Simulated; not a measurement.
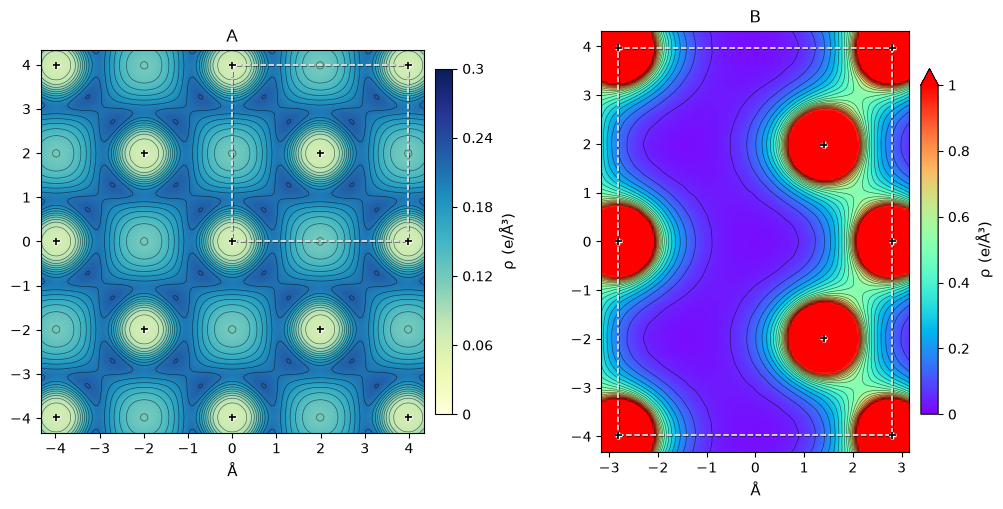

The valence pseudo-density of 2 systems, each on a plane through atoms (crosses mark nuclei in the plane).

Computed with DFT LDA, scalar-relativistic, plane waves, PAW.

System 1: Al, the (100) plane of the conventional cell. Space group Fm-3m; a cell that goes back to a database of computed crystals (as listed there, or changed since), not necessarily the ambient phase; computed without spin polarisation.

```cif
data_structure
_symmetry_space_group_name_H-M 'P 1'
_symmetry_Int_Tables_number 1
_cell_length_a 3.9836
_cell_length_b 3.9836
_cell_length_c 3.9836
_cell_angle_alpha 90.000
_cell_angle_beta 90.000
_cell_angle_gamma 90.000
_cell_volume 63.22
loop_
_atom_site_label
_atom_site_type_symbol
_atom_site_fract_x
_atom_site_fract_y
_atom_site_fract_z
_atom_site_occupancy
Al1 Al 0.00000 0.00000 0.00000 1
Al2 Al 0.50000 0.50000 0.00000 1
Al3 Al 0.50000 0.00000 0.50000 1
Al4 Al 0.00000 0.50000 0.50000 1
```

System 2: Ge, the (101) plane of the conventional cell. Space group Fd-3m; a cell that goes back to a database of computed crystals (as listed there, or changed since), not necessarily the ambient phase.

```xyz
8
Lattice="3.9750 -3.9750 0.0000 3.9750 3.9750 0.0000 0.0000 0.0000 5.6214" Properties=species:S:1:pos:R:3 pbc="T T T"
Ge    0.0000    0.0000    0.0000
Ge    3.9750    0.0000    0.0000
Ge    1.9875   -1.9875    2.8107
Ge    1.9875    1.9875    2.8107
Ge    1.9875    0.0000    1.4054
Ge    5.9624    0.0000    1.4054
Ge    3.9750   -1.9875    4.2161
Ge    3.9750    1.9875    4.2161
```

> Which map belongs to which system?

Panel A is system 1, Al: the plane holds Al. Al–Al (2.82 Å): ρ is about 0.21 e/Å³ halfway. Panel B is system 2, Ge: the plane holds Ge. Ge–Ge (2.43 Å): ρ at the midpoint is about 0.51 e/Å³.

Wall time of the runs: LDA cell relaxation, 2.7 s on 4 threads of Intel Xeon Platinum 8488C (Sapphire Rapids); LDA single point (2 atoms), 3 s on 4 threads of Arm Neoverse V2. Launch command: `dft run input.yaml --threads 4 --pin off --max-ram 8192MiB --backend cpu --events-out ev --progress --plain --runs-dir out`. The times give a sense of scale, and aren't a controlled comparison. The hosts were shared, and the program was a development build.
